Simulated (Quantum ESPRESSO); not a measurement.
## Electronic-structure run, with input and output: Tl (part 2 of 2)

Tl (P6₃/mmc, 2 atoms in the cell); Kohn-Sham DFT of a periodic cell, PBEsol, GBRV 1.5 PBEsol, no spin polarisation (Quantum ESPRESSO 7.5); cutoff 612.26 eV, 9×9×5 k-mesh, fermi-dirac of 0.05 eV. The structure derives from an entry of the Crystallography Open Database.

Geometry of the input (Å; fractional positions):
```
3.4560  0.0000  0.0000
-1.7280  2.9930  0.0000
0.0000  0.0000  5.5250
Tl 0.6667  0.3333  0.7500
Tl 0.3333  0.6667  0.2500
```

**The program's output, continued**
```
    -1.1842  -0.9485  -0.9311  -0.9311  -0.8770  -0.8770  -0.8117  -0.8117
    -0.4714  -0.4714   0.4925   5.4497   7.6913  18.5333  18.5333  20.6155
    20.6155  20.8427  21.3829  21.4779

          k = 0.0000 0.0000 0.1532 (  1948 PWs)   bands (ev):

    -1.1558  -0.9613  -0.9613  -0.9580  -0.8992  -0.8992  -0.7437  -0.7437
    -0.4865  -0.4865   0.7139   4.1563   9.4199  18.7076  18.7076  19.0935
    20.4071  20.4071  20.8784  21.3223

          k = 0.0000 0.0000 0.3065 (  1924 PWs)   bands (ev):

    -1.0840  -1.0046  -0.9734  -0.9734  -0.9445  -0.9445  -0.6324  -0.6324
    -0.5393  -0.5393   1.4051   2.5758  12.2983  15.5959  19.1928  19.1928
    19.8492  19.8492  20.9830  21.1610

          k = 0.0000 0.1572 0.0000 (  1946 PWs)   bands (ev):

    -1.1470  -0.9898  -0.8890  -0.8786  -0.8669  -0.8427  -0.8354  -0.8281
    -0.5214  -0.4617   0.7284   5.5969   7.9954  16.2728  17.5834  19.0695
    21.0473  21.2016  21.2101  22.3493

          k = 0.0000 0.1572 0.1532 (  1939 PWs)   bands (ev):

    -1.1230  -0.9820  -0.9435  -0.9222  -0.9058  -0.8508  -0.7522  -0.7514
    -0.5366  -0.4799   0.9538   4.3652   9.6497  16.4817  17.8040  18.5258
    19.4245  20.4839  20.5232  21.7044

          k = 0.0000 0.1572 0.3065 (  1954 PWs)   bands (ev):

    -1.0651  -1.0038  -0.9673  -0.9442  -0.9314  -0.8981  -0.6609  -0.6366
    -0.5849  -0.5389   1.6486   2.8121  12.4570  15.6369  17.1019  18.0645
    18.4418  19.4107  20.3864  20.8909

          k = 0.0000 0.3143 0.0000 (  1956 PWs)   bands (ev):

    -1.1595  -0.9813  -0.9338  -0.8906  -0.8898  -0.7581  -0.7438  -0.7003
    -0.6247  -0.4430   1.4551   6.0461   8.8549  13.1009  16.1923  16.7253
    19.1356  19.7597  20.4881  21.8327

          k = 0.0000 0.3143 0.1532 (  1950 PWs)   bands (ev):

    -1.1435  -1.0036  -0.9678  -0.8872  -0.8803  -0.7245  -0.7239  -0.7078
    -0.6145  -0.4670   1.6818   4.9786  10.2541  13.4062  15.8484  16.4528
    18.9671  19.7002  19.8066  21.1806

          k = 0.0000 0.3143 0.3065 (  1962 PWs)   bands (ev):

    -1.1083  -1.0461  -0.9781  -0.9200  -0.8433  -0.7826  -0.6607  -0.6245
    -0.6187  -0.5337   2.3718   3.5076  12.5268  14.3428  14.4900  16.7587
    17.2056  18.3596  19.6614  20.2821

          k = 0.0000 0.4715 0.0000 (  1978 PWs)   bands (ev):

    -1.2404  -1.0545  -1.0249  -0.9451  -0.8079  -0.7093  -0.6185  -0.5878
    -0.5459  -0.4280   2.6670   6.6779  10.1385  10.4150  13.9524  15.0953
    16.7438  19.0593  19.4773  20.8929

          k = 0.0000 0.4715 0.1532 (  1961 PWs)   bands (ev):

    -1.2183  -1.1173  -1.0075  -0.9061  -0.8442  -0.7291  -0.5871  -0.5659
    -0.5334  -0.4532   2.8889   5.9216   9.9094  12.0215  13.0198  15.3760
    17.5980  18.7333  19.2272  20.2819

          k = 0.0000 0.4715 0.3065 (  1972 PWs)   bands (ev):

    -1.1772  -1.0938  -1.0860  -0.9808  -0.8029  -0.6754  -0.5929  -0.5428
    -0.5114  -0.5006   3.5556   4.6287  10.5103  11.6199  14.5305  16.1787
    17.1219  17.3845  19.1999  19.8061

          k = 0.0000 0.6286 0.0000 (  1968 PWs)   bands (ev):

    -1.2962  -1.1375  -1.0681  -0.9786  -0.7523  -0.7512  -0.5199  -0.4851
    -0.4386  -0.4206   4.2385   6.3218   9.5994  11.5532  11.6131  14.4978
    14.7685  18.7753  18.8582  20.4115

          k = 0.0000 0.6286 0.1532 (  1966 PWs)   bands (ev):

    -1.2664  -1.2007  -1.0376  -0.9312  -0.8898  -0.6789  -0.5098  -0.4578
    -0.4475  -0.4318   4.4447   6.3501   8.6402  10.6711  13.1071  14.7871
    15.8841  18.1548  18.9003  19.8908

          k = 0.0000 0.6286 0.3065 (  1971 PWs)   bands (ev):

    -1.2116  -1.1748  -1.1071  -1.0668  -0.8037  -0.6399  -0.5255  -0.4558
    -0.4436  -0.4279   5.0466   5.9003   8.3673   9.2964  15.5049  15.6092
    16.8270  17.1027  19.1003  19.3815

          k = 0.1361 0.2357 0.0000 (  1945 PWs)   bands (ev):

    -1.1027  -1.0335  -0.8977  -0.8814  -0.8692  -0.8223  -0.7594  -0.7580
    -0.5927  -0.4513   1.2124   5.8966   8.5772  14.4162  15.2695  18.6791
    19.6432  20.0086  21.1200  22.1909

          k = 0.1361 0.2357 0.1532 (  1956 PWs)   bands (ev):

    -1.0919  -1.0146  -0.9598  -0.8939  -0.8741  -0.8078  -0.7458  -0.7053
    -0.5890  -0.4795   1.4393   4.7764  10.0775  14.6679  15.4283  17.5015
    18.7360  19.6411  20.9519  21.6841

          k = 0.1361 0.2357 0.3065 (  1965 PWs)   bands (ev):

    -1.0645  -1.0319  -0.9601  -0.9270  -0.8571  -0.8422  -0.6940  -0.6548
    -0.5798  -0.5438   2.1321   3.2777  12.6526  15.0963  15.4182  16.2815
    17.4222  17.5403  21.1403  21.4900

          k = 0.1361 0.3929 0.0000 (  1961 PWs)   bands (ev):

    -1.1457  -1.0121  -1.0093  -0.9277  -0.8458  -0.7194  -0.6782  -0.6574
    -0.5871  -0.4408   2.1864   6.4693   9.6529  11.7554  13.6401  16.1409
    17.9007  18.3939  20.1872  20.8246

          k = 0.1361 0.3929 0.1532 (  1974 PWs)   bands (ev):

    -1.1352  -1.0498  -0.9882  -0.9180  -0.8553  -0.7410  -0.6977  -0.6202
    -0.5388  -0.4789   2.4107   5.5644  10.5606  12.3544  13.6603  15.2425
    17.3522  18.8548  20.7959  21.2083

          k = 0.1361 0.3929 0.3065 (  1966 PWs)   bands (ev):

    -1.1193  -1.0704  -1.0005  -0.9175  -0.8158  -0.7481  -0.7258  -0.6137
    -0.5194  -0.4932   3.0877   4.1881  11.7496  12.9004  14.2241  15.2177
    16.0742  17.4245  21.0846  21.6570

          k = 0.1361 0.5501 0.0000 (  1969 PWs)   bands (ev):

    -1.2168  -1.1200  -1.0132  -0.9572  -0.7781  -0.7441  -0.6219  -0.5350
    -0.4660  -0.4339   3.5936   6.8166   9.8243  11.0604  12.3509  13.9798
    15.7125  17.5984  19.5029  20.4226

          k = 0.1361 0.5501 0.1532 (  1971 PWs)   bands (ev):

    -1.1966  -1.1468  -0.9865  -0.9596  -0.8602  -0.7125  -0.5604  -0.5502
    -0.4781  -0.4395   3.8106   6.4479   9.2089  11.7273  12.5149  13.9477
    16.4531  17.1049  20.3861  20.5732

          k = 0.1361 0.5501 0.3065 (  1972 PWs)   bands (ev):

    -1.1725  -1.1060  -1.0753  -0.9922  -0.8267  -0.6671  -0.6146  -0.5482
    -0.4720  -0.4230   4.4520   5.4421   9.4675  10.4693  13.9382  15.0226
    15.7642  17.7647  20.5952  21.0705

          k = 0.1361 0.7072 0.0000 (  1963 PWs)   bands (ev):

    -1.2448  -1.1626  -1.0260  -0.9664  -0.7696  -0.7422  -0.5842  -0.4508
    -0.4503  -0.4316   4.9027   5.9639   9.8803  11.2624  12.1023  13.3032
    14.4017  17.3135  19.2814  20.2828

          k = 0.1361 0.7072 0.1532 (  1962 PWs)   bands (ev):

    -1.2152  -1.1942  -0.9938  -0.9570  -0.9007  -0.6684  -0.5382  -0.4890
    -0.4538  -0.4245   5.0889   6.1200   8.9482  10.3252  12.8283  14.2528
    15.4557  16.4778  20.1881  20.4078

          k = 0.1361 0.7072 0.3065 (  1969 PWs)   bands (ev):

    -1.1884  -1.1399  -1.0779  -1.0426  -0.8367  -0.6589  -0.5305  -0.4935
    -0.4572  -0.4196   5.6156   6.1890   8.2526   8.9709  13.7143  14.8522
    16.4597  17.4335  20.5327  20.7017

          k = 0.2722 0.4715 0.0000 (  1971 PWs)   bands (ev):

    -1.1134  -1.0596  -1.0508  -0.9427  -0.7650  -0.7391  -0.6733  -0.6540
    -0.4626  -0.4471   3.3622   6.9296  10.8774  10.9265  11.2339  14.8839
    15.9657  16.4823  18.5314  23.2163

          k = 0.2722 0.4715 0.1532 (  1981 PWs)   bands (ev):

    -1.1209  -1.0534  -0.9972  -0.9899  -0.8078  -0.7452  -0.6724  -0.5823
    -0.5074  -0.4369   3.5821   6.3791  10.1541  11.3748  12.7538  13.6998
    15.1487  17.8566  19.7019  22.8399

          k = 0.2722 0.4715 0.3065 (  1967 PWs)   bands (ev):

    -1.1216  -1.1002  -0.9667  -0.8939  -0.8446  -0.7385  -0.7179  -0.6557
    -0.4654  -0.4183   4.2334   5.2508  10.5132  11.2860  12.9527  13.6008
    15.5749  17.9517  21.8066  22.1260

          k = 0.2722 0.6286 0.0000 (  1978 PWs)   bands (ev):

    -1.1806  -1.0895  -0.9605  -0.9291  -0.7970  -0.7288  -0.6983  -0.5459
    -0.4519  -0.4457   4.8188   6.5536   9.8115  11.3188  12.3144  12.8859
    14.8086  15.0586  17.8181  23.1988

          k = 0.2722 0.6286 0.1532 (  1971 PWs)   bands (ev):

    -1.1532  -1.0778  -1.0109  -0.9218  -0.8484  -0.6991  -0.6389  -0.5405
    -0.5184  -0.4292   5.0213   6.5767   9.4508  10.6376  11.7936  13.7899
    14.4305  16.3416  18.9561  23.3247

          k = 0.2722 0.6286 0.3065 (  1965 PWs)   bands (ev):

    -1.1348  -1.0992  -0.9584  -0.9351  -0.8614  -0.6987  -0.6530  -0.6207
    -0.4718  -0.4227   5.5878   6.2903   9.1398   9.8436  11.7262  12.7045
    16.6643  18.0047  20.8572  22.0206

          k = 0.4083 0.7072 0.0000 (  1971 PWs)   bands (ev):

    -1.2045  -0.9507  -0.9507  -0.8670  -0.8670  -0.8173  -0.6648  -0.5110
    -0.5110  -0.4608   5.9480   5.9480   9.2268  12.3260  12.3260  13.3449
    13.6855  13.6855  17.1022  26.2377

          k = 0.4083 0.7072 0.1532 (  1956 PWs)   bands (ev):

    -1.1432  -1.0272  -1.0272  -0.8068  -0.8065  -0.8065  -0.6774  -0.5372
    -0.4935  -0.4935   6.1007   6.1007   9.4915  10.9814  10.9814  12.6048
    15.4387  15.4387  18.1219  25.5567

          k = 0.4083 0.7072 0.3065 (  1980 PWs)   bands (ev):

    -1.0967  -1.0967  -0.9786  -0.8054  -0.7636  -0.7636  -0.7081  -0.7001
    -0.4648  -0.4648   6.4113   6.4113   9.8093   9.8093  10.2377  11.3449
    17.6961  17.6961  20.2347  22.8128

     the Fermi energy is    10.5261 ev

!    total energy              =    -289.42326500 Ry
     estimated scf accuracy    <          4.3E-11 Ry
     smearing contrib. (-TS)   =      -0.00106469 Ry
     internal energy E=F+TS    =    -289.42220031 Ry

     The total energy is F=E-TS. E is the sum of the following terms:
     one-electron contribution =     -38.64814574 Ry
     hartree contribution      =      41.76814982 Ry
     xc contribution           =    -123.58277370 Ry
     ewald contribution        =    -168.95943070 Ry

     convergence has been achieved in   9 iterations

     negative rho (up, down):  9.890E-02 0.000E+00

     Forces acting on atoms (cartesian axes, Ry/au):

     atom    1 type  1   force =     0.00000000    0.00000000    0.00000000
     atom    2 type  1   force =    -0.00000000   -0.00000000    0.00000000

     Total force =     0.000000     Total SCF correction =     0.000000

     Computing stress (Cartesian axis) and pressure

     negative rho (up, down):  9.890E-02 0.000E+00
          total   stress  (Ry/bohr**3)                   (kbar)     P=       -0.52
  -0.00003219  -0.00000000   0.00000000           -4.74       -0.00        0.00
  -0.00000000  -0.00003219  -0.00000000           -0.00       -4.74       -0.00
   0.00000000  -0.00000000   0.00005371            0.00       -0.00        7.90

=------------------------------------------------------------------------------=
   JOB DONE.
=------------------------------------------------------------------------------=
```

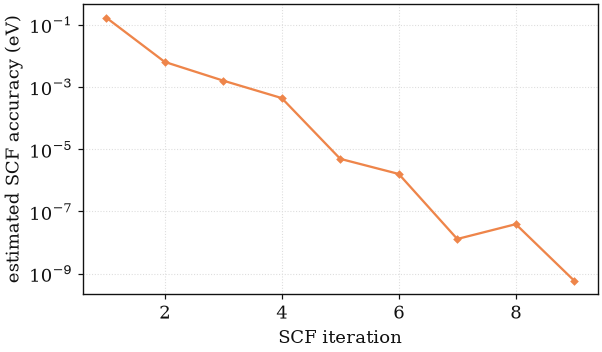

**Figure 1.** Convergence of the self-consistent field: estimated SCF accuracy against the iteration. The field takes 9 iterations in all.

**Summary**

| quantity | value |
| --- | --- |
| outcome | converged |
| space group (tolerance 0.01 Å) | P6₃/mmc (194) |
| electrons treated | 26 |
| free energy | −3937.8041 eV |
| Fermi energy | 10.526 eV |
| gap on the k-point mesh | none (metallic) |
| pressure | −0.05 GPa |
| largest force (length of the vector) | under 0.001 eV/Å |
| wall time | 24 s (CPU time 47 s) |
| peak memory | 0.28 GiB |

**Notes**

Notes on the run: negative rho. Spin–orbit coupling is left out, which matters for Tl.

Hardware used: 2 MPI ranks of Intel Xeon 6975P-C (Granite Rapids). The host was shared with other jobs.
